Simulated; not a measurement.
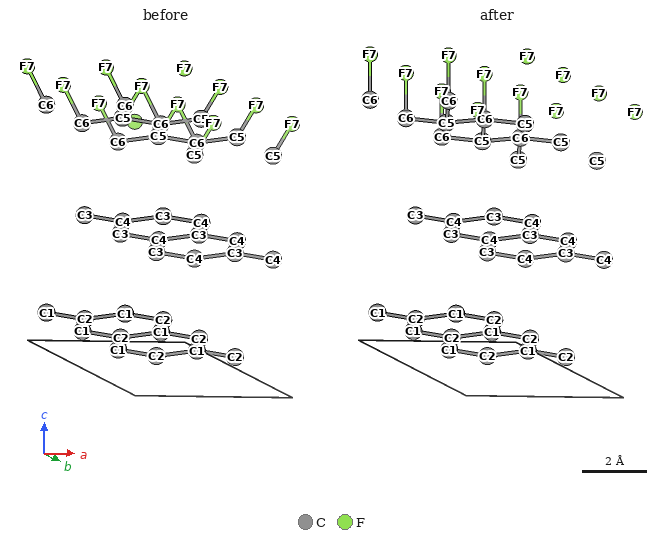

The structure of a slab of composition C₆F (cut from the C2/m phase) before (left) and after (right) a constrained relaxation, at one scale.

A ball-and-stick model of the 2 × 3 repeat of the cell, outlined in the plane, without the vacuum, seen from a free direction.

Case: F put at a bridge C-C site. The slab is the (0 0 1) face of C with F on it. 2 atoms are held fixed.

Level of theory: DFT PBE+D3(BJ), scalar-relativistic, plane waves, PAW. (plane-wave cutoff 420 eV; k-point mesh 12 × 12 × 1; occupations gaussian; smearing width 0.05 eV; collinear spin; dipole correction; atoms relaxed in a fixed cell; force threshold 0.03 eV/Å; at most 70 steps)

Summarise the run.

Answer. The largest move is that of F7, 0.63 Å at 44° to the normal (+c side). Largest moves by element: F 0.63 Å, C 0.34 Å. The cell stays as it was. Among the contacts that change: C5–F7 1.345 → 2.289 Å, C6–F7 1.344 → 1.473 Å, C5–C6 1.423 → 1.460 Å. Near contacts open: C5–F7 (1.34 → 2.29 Å). Bond angles that change, for instance: C5–C6–F7 58.1° → 102.6°, C6–C5–C6 120.0° → 115.2°, C5–C6–F7 105.4° → 102.9°. After 13 geometry steps the energy has fallen by 4.816 eV per cell of the calculation. The largest force component goes from 20 to 0.0098 eV/Å. The forces were under the threshold at step 10 (counted from 0), but the run went on from there. The program noted that the starting moments weren't kept. The run may lie on a higher electronic state than the lowest, so the end point isn't shown to be the ground-state structure. Cost: 7 min on 1 thread of Intel(R) Xeon(R) 6975P-C (Granite Rapids), on a shared host, peak memory 0.83 GiB.

Limits of the set-up: the periodic images lie only 2.5 Å apart, so the values are limited by the cell's size.
